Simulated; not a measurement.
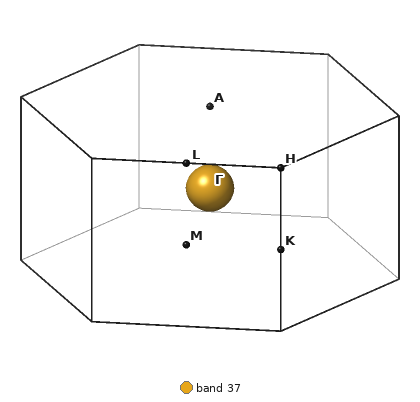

Constant-energy surfaces of CuI (space group P6_3mc, No. 186), 0.30 eV above the conduction-band minimum (one colour a band).

Computed with DFT PBE, scalar-relativistic, plane waves, PAW; levels and slopes on a dense k mesh at the converged density. No spin polarisation. k mesh for the levels: 30×30×16. Unrelaxed database geometry.

Masses come from a second pass at points close to the extrema; at the energies drawn a band may no longer be parabolic.

### Describe the band extrema that these surfaces surround.

Band 37 forms the conduction edge. Within this energy: one minimum at Γ, mass 0.16 mₑ in all directions.

Where one band's surface lies inside another's, the outer one hides all or part of it.

Spin-orbit coupling, left out here, can change the gap, its kind, the place of the band edges and the masses, since the compound holds I.

The run (self-consistency and the dense mesh) took 7.3 min on 1 thread of Arm Neoverse V1, on a shared host, peak memory 1.7 GiB.
